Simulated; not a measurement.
**From Si to Ti**

System: Si (Im-3m, 1 atom in the cell).
Method of the first run: DFT PBE, scalar-relativistic, plane waves, PAW, no spin polarisation.
System of the second run: Ti (Im-3m, 1 atom in the cell).

On the first run: The structure was made by swapping elements on the sites of another compound; it need not be a known phase. On the second run: The structure derives from an entry of the Crystallography Open Database. Text and figures count atoms from 1; the logs count them from 0 in places.

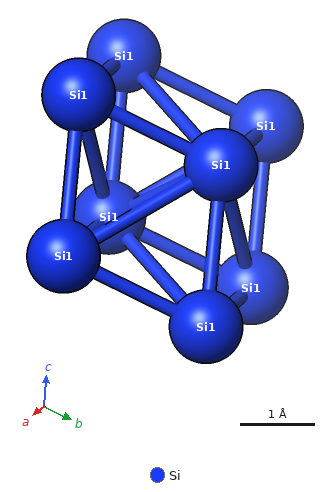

Figure 1. The starting structure (ball-and-stick view of the cell of the calculation, seen slightly off an axis; atoms are numbered from 1 in the order of the input). Near neighbours in the crystal (not all of them lie inside the picture): Si has 14 Si at 2.20 to 2.55 Å.

**The input, the first run**
```yaml
crystal:
  lattice:
    - [-1.2725714783, 1.2725714783, 1.2725714783]
    - [1.2725714783, -1.2725714783, 1.2725714783]
    - [1.2725714783, 1.2725714783, -1.2725714783]
  atoms:
    - { symbol: Si, position: [0.0, 0.0, 0.0] }
basis:
  ecutwfc: 420
kpoints:
  mp_grid: { grid: [10, 10, 10] }
hamiltonian:
  xc: pbe
scf:
  occupations: { method: gaussian, width: 0.1 }
output:
  forces: true
  stress: true
  eigenvalues: true
relax:
  adjacent_minimum: "off"
  f_tol: 0.05
  max_steps: 60
  cell: { stress_tol: 0.5 }
```

Launched with:
```bash
dft run input.yaml --threads 1 --pin off --max-ram 2560MiB --backend cpu --events-out ev --progress --plain --runs-dir out
```

Hardware: 1 thread of an Arm (aarch64) CPU, shared host.

**Output, shortened to warnings, some set-up lines, iterations and results (the first run)**
```
Basis set: ecut = 420 eV, 177 PW (Γ), exchange–correlation on 30×30×30 points (8 copies of the dense FFT grid, shifted against one another)
Symmetry: 48 space group operations
k-points: 47 of 1000
Initial density: superposition of atomic densities (neutral atoms: chi_scale 0, normalization atom), corrected by the library's trained network
[...]
SCF iter   1: F=—  HF=-633.101326 eV  |F-HF|=—  |Δ(HF+E_count)|=         —  Δρ=4.36e-3  dr2=8.12e-4  ethr=1.77e-3  ⟨swp⟩=5.8  Hψ=2787  notcnv=0
SCF iter   2: F=—  HF=-633.101298 eV  |F-HF|=—  |Δ(HF+E_count)|=   2.74e-5  Δρ=2.04e-3  dr2=1.69e-4  ethr=2.03e-5  ⟨swp⟩=1.1  Hψ=661  notcnv=0
SCF iter   3: F=—  HF=-633.101290 eV  |F-HF|=—  |Δ(HF+E_count)|=   8.25e-6  Δρ=8.08e-5  dr2=1.46e-7  ethr=4.23e-6  ⟨swp⟩=1.1  Hψ=272  notcnv=0
SCF iter   4: F=—  HF=-633.101297 eV  |F-HF|=—  |Δ(HF+E_count)|=   6.64e-6  Δρ=8.95e-6  dr2=1.70e-9  ethr=3.65e-9  ⟨swp⟩=2.1  Hψ=353  notcnv=0
SCF iter   5: F=-633.101297 eV  HF=-633.101297 eV  |F-HF|=0.00e0  |Δ(HF+E_count)|=  6.70e-10  Δρ=2.25e-7  dr2=8.20e-13  ethr=4.25e-11  ⟨swp⟩=1.1  Hψ=275  notcnv=0
[... 47 lines ...]
relax step   8: F+E_penalty+E_count = -635.28997946 eV  Δ(F+E_penalty+E_count) = -4.299e-4 eV  max|allowed force component| = 0.000e0 eV/Å  Δτ_max = 0.0000 Å  P = +0.053 GPa  …
SCF iter   1: F=—  HF=-635.290024 eV  |F-HF|=—  |Δ(HF+E_count)|=         —  Δρ=8.46e-6  dr2=1.97e-9  ethr=2.49e-8  ⟨swp⟩=3.1  Hψ=3538  notcnv=0
SCF iter   2: F=-635.290007 eV  HF=-635.290007 eV  |F-HF|=1.88e-9  |Δ(HF+E_count)|=   1.68e-5  Δρ=4.64e-6  dr2=6.69e-10  ethr=2.50e-11  ⟨swp⟩=3.1  Hψ=1231  notcnv=0
SCF 9 converged in 2 iterations: F = -635.290007 eV  dr2 = 6.69e-10
relax step   9: F+E_penalty+E_count = -635.29000701 eV  Δ(F+E_penalty+E_count) = -2.755e-5 eV  max|allowed force component| = 0.000e0 eV/Å  Δτ_max = 0.0000 Å  P = +0.053 GPa  …
basis re-selected at this cell: Δ(F+E_penalty+E_count) = -2.755e-5 eV, ΔP = +0.000 GPa vs the last step (what re-selecting the basis moved, of the pressure what is left beyond the Pulay correction that the steps carried, after the strain that the cell walked since its last selection, with what the …
SCF converged after 2 iterations
Free energy (F): -635.290007 eV
Harris-Foulkes:  -635.290007 eV  (|F-HF|=1.88e-9)
Internal energy: -635.286835 eV  (E = F + TS)
E sigma→0 (E₀):  -635.288421 eV
Entropy (-TS):   -0.003172 eV (-3.172 meV/atom)
Fermi energy:    10.469605 eV
--- Per-component energies (eV) ---
  E_band       = 19.728435
  E_kinetic    = 40.826603
  E_local      = 2.341306  (includes V_loc(G=0)·N_el)
  E_nonlocal   = 25.406649
  E_hartree    = 0.399727
  E_xc         = -55.977263
  E_vxc        = -47.772909  (∫ρ·V_xc dr)
  E_paw        = -512.122692  (= ΣΔE_a)
  E_vpaw       = -1.872674  (= ΣTr[D̂ρ^β])
  E_aug_tail   = 0.000008  (compensation charges beyond the density's cutoff)
  E_ewald      = -136.161171
  E_smearing   = -0.003172  (= −TS)
  E_closure    = 0.000000  (closes the sum)
  Σ components = -635.290007   (vs F -635.290007, Δ=0.00e0)
--- Forces (eV/Å), atoms counted from 1 ---
  atom   1  Si     0.00000000    -0.00000000     0.00000000
  max |Σ_I F_I| component: 1.15e-31 eV/Å
--- Stress (GPa, compression-positive) ---
        0.052772      -0.000000      -0.000000
        0.000000       0.052772      -0.000000
        0.000000       0.000000       0.052772
  P = ⅓ Tr σ = 0.0528 GPa (0.528 kbar)
--- Relaxed structure (7 steps of the walk, 7 accepted, 2 SCFs on fresh bases) ---
  F+E_penalty+E_count = -635.29000701 eV   max|allowed force component| = 0.000e0 eV/Å   (the final SCF, on the basis selected at the relaxed cell)
  cell:  # Å, volume = 14.5937 Å³
    - [-1.539460066737144, 1.539460066737144, 1.539460066737144]
    - [1.539460066737144, -1.539460066737144, 1.539460066737144]
    - [1.539460066737144, 1.539460066737144, -1.539460066737144]
  atoms:
    - { symbol: Si, position: [0.0, 0.0, 0.0] }
```

For the second run the input was changed thus:
```diff
-    - [-1.2725714783, 1.2725714783, 1.2725714783]
-    - [1.2725714783, -1.2725714783, 1.2725714783]
-    - [1.2725714783, 1.2725714783, -1.2725714783]
+    - [-1.641, 1.641, 1.641]
+    - [1.641, -1.641, 1.641]
+    - [1.641, 1.641, -1.641]
-    - { symbol: Si, position: [0.0, 0.0, 0.0] }
+    - { symbol: Ti, position: [0.0, 0.0, 0.0] }
-  mp_grid: { grid: [10, 10, 10] }
+  mp_grid: { grid: [18, 18, 18] }
+  write_density: true
+  write_potential: true
+  elf: true
+  volumetric_format: npy
-  f_tol: 0.05
-  max_steps: 60
-  cell: { stress_tol: 0.5 }
+  f_tol: 0.005
+  max_steps: 80
+  cell: { stress_tol: 0.05 }
```

What does this change do to the results?

The total energies belong to different systems, so their difference says nothing on which is more stable or more accurate. The volume per atom goes from 14.59 to 17.25 Å³. The SCF takes 21 iterations over all geometry steps against 39. The irreducible k-points go from 47 to 195.

**Output, shortened to warnings, some set-up lines, iterations and results (the second run)**
```
Basis set: ecut = 420 eV, 369 PW (Γ), exchange–correlation on 40×40×40 points (8 copies of the dense FFT grid, shifted against one another)
Symmetry: 48 space group operations
k-points: 195 of 5832
Initial density: superposition of atomic densities (neutral atoms: chi_scale 0, normalization atom), corrected by the library's trained network
[...]
SCF iter   1: F=—  HF=-2499.558454 eV  |F-HF|=—  |Δ(HF+E_count)|=         —  Δρ=2.16e-3  dr2=7.41e-4  ethr=1.77e-3  ⟨swp⟩=4.4  Hψ=10344  notcnv=0
SCF iter   2: F=—  HF=-2499.558213 eV  |F-HF|=—  |Δ(HF+E_count)|=   2.41e-4  Δρ=1.17e-3  dr2=1.17e-4  ethr=6.17e-6  ⟨swp⟩=2.0  Hψ=4456  notcnv=0
SCF iter   3: F=—  HF=-2499.558198 eV  |F-HF|=—  |Δ(HF+E_count)|=   1.54e-5  Δρ=4.92e-4  dr2=1.14e-5  ethr=9.78e-7  ⟨swp⟩=2.5  Hψ=3075  notcnv=0
SCF iter   4: F=—  HF=-2499.558219 eV  |F-HF|=—  |Δ(HF+E_count)|=   2.11e-5  Δρ=8.18e-5  dr2=4.97e-7  ethr=9.53e-8  ⟨swp⟩=2.3  Hψ=2548  notcnv=0
SCF iter   5: F=-2499.558219 eV  HF=-2499.558219 eV  |F-HF|=5.01e-9  |Δ(HF+E_count)|=   4.99e-7  Δρ=7.66e-6  dr2=9.40e-9  ethr=4.14e-9  ⟨swp⟩=2.0  Hψ=2340  notcnv=0
[... 21 lines ...]
SCF iter   3: F=—  HF=-2499.561570 eV  |F-HF|=—  |Δ(HF+E_count)|=  2.89e-10  Δρ=6.21e-6  dr2=1.14e-9  ethr=8.05e-11  ⟨swp⟩=1.8  Hψ=2277  notcnv=0
SCF iter   4: F=—  HF=-2499.561570 eV  |F-HF|=—  |Δ(HF+E_count)|=  5.48e-10  Δρ=1.08e-6  dr2=5.85e-11  ethr=9.52e-12  ⟨swp⟩=2.0  Hψ=3090  notcnv=0
SCF iter   5: F=-2499.561570 eV  HF=-2499.561570 eV  |F-HF|=2.73e-12  |Δ(HF+E_count)|=  6.37e-11  Δρ=1.02e-7  dr2=1.97e-12  ethr=1.00e-12  ⟨swp⟩=4.7  Hψ=6549  notcnv=0
SCF 5 converged in 5 iterations: F = -2499.561570 eV  dr2 = 1.97e-12
relax step   5: F+E_penalty+E_count = -2499.56156965 eV  Δ(F+E_penalty+E_count) = +4.330e-5 eV  max|allowed force component| = 0.000e0 eV/Å  Δτ_max = 0.0000 Å  P = +0.006 GPa …
basis re-selected at this cell: Δ(F+E_penalty+E_count) = +4.330e-5 eV, ΔP = +0.006 GPa vs the last step (what re-selecting the basis moved, of the pressure what is left beyond the Pulay correction that the steps carried, after the strain that the cell walked since its last selection, with what the …
SCF converged after 5 iterations
Free energy (F): -2499.561570 eV
Harris-Foulkes:  -2499.561570 eV  (|F-HF|=2.73e-12)
Internal energy: -2499.550452 eV  (E = F + TS)
E sigma→0 (E₀):  -2499.556011 eV
Entropy (-TS):   -0.011118 eV (-11.118 meV/atom)
Fermi energy:    13.231976 eV
--- Per-component energies (eV) ---
  E_band       = -155.352692
  E_kinetic    = 272.814036
  E_local      = -809.657720  (includes V_loc(G=0)·N_el)
  E_nonlocal   = 8.411198
  E_hartree    = 333.128336
  E_xc         = -97.470621
  E_vxc        = -121.946420  (∫ρ·V_xc dr)
  E_paw        = -1047.796247  (= ΣΔE_a)
  E_vpaw       = -171.230630  (= ΣTr[D̂ρ^β])
  E_aug_tail   = 0.000120  (compensation charges beyond the density's cutoff)
  E_ewald      = -1158.979555
  E_smearing   = -0.011118  (= −TS)
  E_closure    = 0.000000  (closes the sum)
  Σ components = -2499.561570   (vs F -2499.561570, Δ=0.00e0)
--- Forces (eV/Å), atoms counted from 1 ---
  atom   1  Ti     0.00000000     0.00000000     0.00000000
  max |Σ_I F_I| component: 4.72e-32 eV/Å
--- Stress (GPa, compression-positive) ---
        0.006148      -0.000000      -0.000000
        0.000000       0.006148      -0.000000
       -0.000000       0.000000       0.006148
  P = ⅓ Tr σ = 0.0061 GPa (0.061 kbar)
--- Relaxed structure (4 steps of the walk, 4 accepted, 1 SCFs on fresh bases) ---
  F+E_penalty+E_count = -2499.56156965 eV   max|allowed force component| = 0.000e0 eV/Å   (the final SCF, on the basis selected at the relaxed cell)
  cell:  # Å, volume = 17.2514 Å³
    - [-1.6277527635785, 1.6277527635785, 1.6277527635784999]
    - [1.6277527635785, -1.6277527635785, 1.6277527635784999]
    - [1.6277527635785, 1.6277527635785, -1.6277527635784999]
  atoms:
    - { symbol: Ti, position: [0.0, 0.0, 0.0] }
```

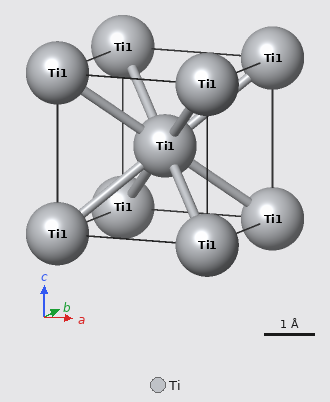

Figure 2. The input structure of the second run (ball-and-stick view of the cell 2 times as large as that of the calculation, set on its symmetry axes, seen slightly off an axis; atoms are numbered from 1 in the order of the input).

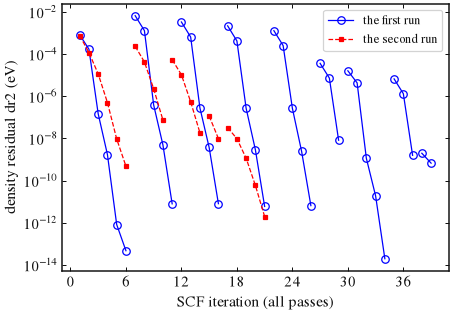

Figure 3. Convergence of the two runs: density residual dr2 against the SCF iteration. A break in a curve parts two SCF passes. The first run takes 39 iterations in all, and the second run takes 21.

**The two runs side by side**

```csv
quantity,the first run,the second run
outcome,converged,converged
free energy per atom (eV),−635.2900,−2499.5616
"energy per atom, smearing taken to zero (eV)",−635.2884,−2499.5560
gap on the mesh (eV),0.00,0.00
pressure (GPa),0.05,0.01
volume per atom (Å³),14.59,17.25
largest force (eV/Å),0.000,0.000
SCF iterations,39,21
irreducible k-points,47,195
wall time (shared host),5.7 s,17 s
```
